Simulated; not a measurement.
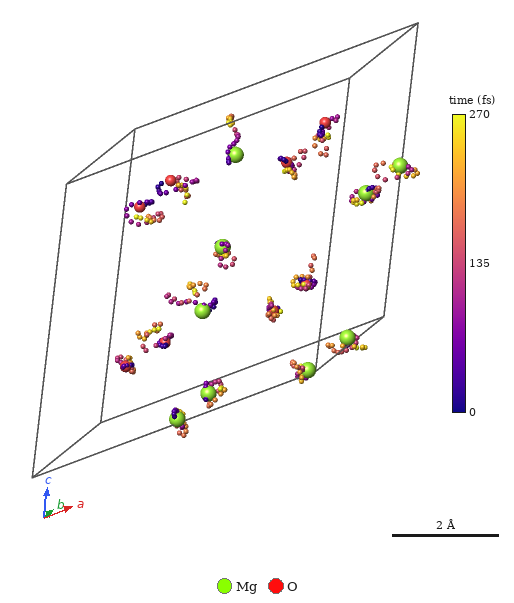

First-principles dynamics of MgO with an interstitial Mg (17 atoms in the cell), 270 fs long. Dots mark each atom's position at evenly spaced times, coloured by time; spheres stand at the starting positions. Seen slightly off an axis in the reduced simulation cell.

All numbers below come from an electronic-structure code, DFT PBE, scalar-relativistic, plane waves, PAW. Set-up: plane-wave cutoff 420 eV; k-point mesh 2 × 2 × 2; Fermi-Dirac smearing 0.05 eV; low-accuracy preset; Nosé-Hoover thermostat (NVT); set temperature 1200 K; time step 1 fs; thermostat time 50.0 fs.

**What do the traces tell about the motion?**

Root-mean-square distances from the starting positions over the second half, with the common drift of all atoms taken out: Mg 0.42 Å, O 0.35 Å. Against the typical shortest distance between atoms in the first frame, about 1.9 Å these are wide excursions, but the first-neighbour bonds of the start all hold: the network flexes, or its layers or units shift against each other, without breaking. The conserved quantity stays between −0.038 and 0.34 meV per atom of its start. A straight-line fit has a slope that amounts to −0.017 meV per atom over 270 fs (under 0.1 % of the mean kinetic energy), its mean offset in the second half is 0.1 %, and the ripple about the line is 0.1 % of the kinetic energy's fluctuation. With a drift under 2 % and a ripple under 7 %, the integration is accurate.

Limits of the set-up: the k-point mesh may be coarse for a cell with partly filled bands; the program's low-accuracy preset was used; the periodic images lie only 5.9 Å apart, so the values are limited by the cell's size.

Cost: 11 min on 1 thread of Intel(R) Xeon(R) Platinum 8488C (Sapphire Rapids), on a shared host, peak memory 0.54 GiB.

PAW datasets: the set soft_1.
